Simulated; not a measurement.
```
Zn O
1.0
     1.61547   -2.79807    0.00000
    -3.23093    0.00000    0.00000
     0.00000    0.00000   -5.21537
Zn O
2 2
Direct
  0.33333 0.68694 0.99813
  0.66667 0.31306 0.49871
  0.33333 0.64983 0.62398
  0.66667 0.35017 0.11497
```

Space group P1; not relaxed (largest force 0.4 eV/Å); PAW files of the earlier set (soft_1).

Method: DFT PBEsol, scalar-relativistic, plane waves, PAW.

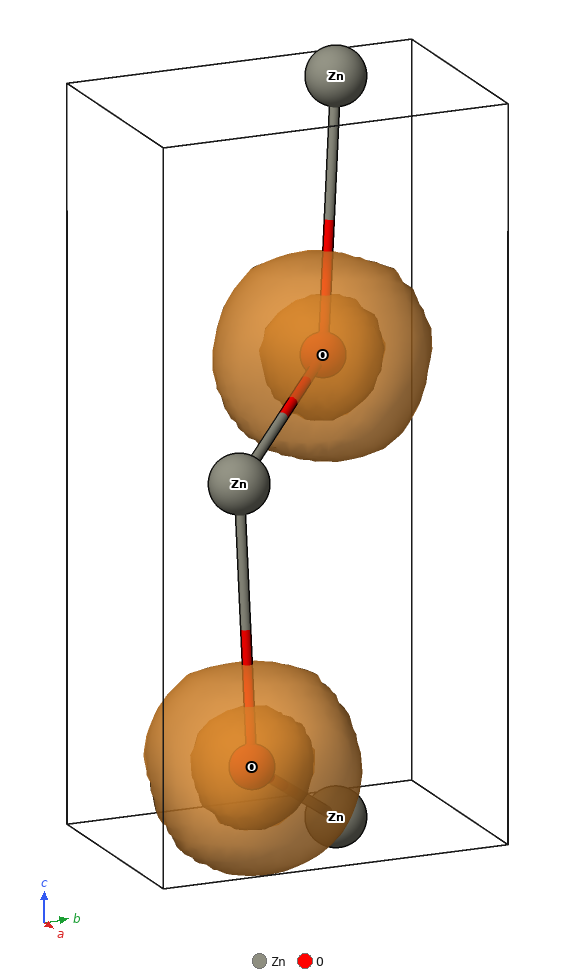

ZnO. Isosurface of the ELF at 0.75 (orange), seen slightly off an axis. Only the valence region is drawn (cores and ρ < 0.01 e/Å³ removed). Sticks mark near contacts.

In a PAW calculation such maps are meaningful between the atoms, not at the nuclei.

Question: Identify the bonds, lone pairs and shells in this picture.

Answer: At this value the surface marks out two regions wrapped around O (the valence shell of each), counted in one cell of 4 atoms. Regions shared between cells count once. Along the contacts the grid gives the following. Zn–O (1.95 Å): the ELF peaks at about 0.85 in the valence shell of O, 0.6 Å from its nucleus, and is about 0.25 at the midpoint: no localised pair shows between them. Zn–O (2.00 Å): the ELF peaks at about 0.85 in the valence shell of O, 0.6 Å from its nucleus, and is about 0.25 at the midpoint; no localised pair shows between them.

Question: Metal or insulator at this level of theory?

Answer: It is gapped, with a Kohn–Sham gap of 0.69 eV at the computed k-points, an upper bound to the gap of this method.

The PBEsol single point behind this (4 atoms in its input) took 23 s on one thread of Intel Xeon 6975P-C (Granite Rapids), with a peak memory of 0.63 GiB. Command: `dft run input.yaml --threads 1 --pin off --max-ram 2048MiB --backend cpu --events-out ev --progress --plain --runs-dir out`. The host was shared, and the program was a development build.
